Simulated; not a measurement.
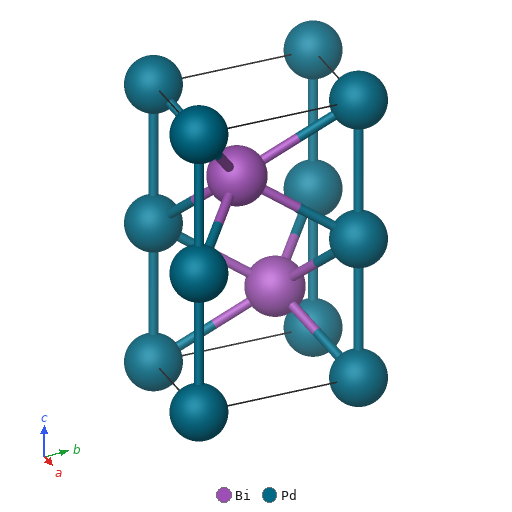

System: BiPd, space group P6_3/mmc (No. 194). The picture shows the cell.

The given structure:
```yaml
crystal:
  lattice:
    - [4.25456, 0.00000, 0.00000]
    - [-2.12728, 3.68455, 0.00000]
    - [0.00000, 0.00000, 5.64250]
  atoms:
    - { symbol: Bi, position: [0.33333, 0.66667, 0.25000] }
    - { symbol: Bi, position: [0.66667, 0.33333, 0.75000] }
    - { symbol: Pd, position: [0.00000, 0.00000, 0.00000] }
    - { symbol: Pd, position: [0.00000, 0.00000, 0.50000] }
```

Calculation: energy, stress and cell of a relaxed crystal along a series of strains, atoms and what the cell freedom names relaxed within the symmetry; plane waves with PAW datasets, Γ-centred k mesh; energies extrapolated to zero smearing. Level: PBEsol, no spin polarisation.

| setting | value |
| --- | --- |
| wave cutoff | 420 eV |
| k mesh | 12×12×10 |
| occupations | Gaussian |
| smearing width | 0.1 eV |
| strain kind | biaxial in the ab plane |
| cell freedom | length and tilt of c free |

Predict the energy change against strain. The strain takes the values −4.5, −3.0, −1.5, 0.0, 1.5, 3.0, 4.5 %.

The energy rises on both sides of the starting structure, which is therefore the lowest of these points. The energy change is 33.92 meV/atom at strain −4.5 % and 33.37 meV/atom at 4.5 %; the lowest computed point is at strain 0.0 % (0.00 meV/atom), and no other minimum shows. The solid is metallic at every point.

| strain (%) | energy change (meV/atom) |
| --- | --- |
| −4.5 | 33.92 |
| −3.0 | 14.39 |
| −1.5 | 3.05 |
| 0.0 | 0.00 |
| 1.5 | 3.87 |
| 3.0 | 14.60 |
| 4.5 | 33.37 |

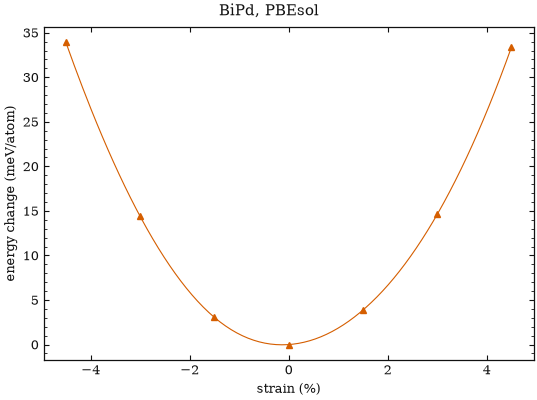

Wall time of the runs with 4 atoms in the input: PBEsol single point, 20 s; PBEsol cell relaxation (6 runs), 1.7 to 2.1 min each. They ran on one thread of Arm Neoverse V1. Launch command: `dft run input.yaml --threads 1 --pin off --max-ram 2560MiB --backend cpu --events-out ev --progress --plain --runs-dir out`. Each time covers all that its run computed. The hosts were shared, and the program was a development build.
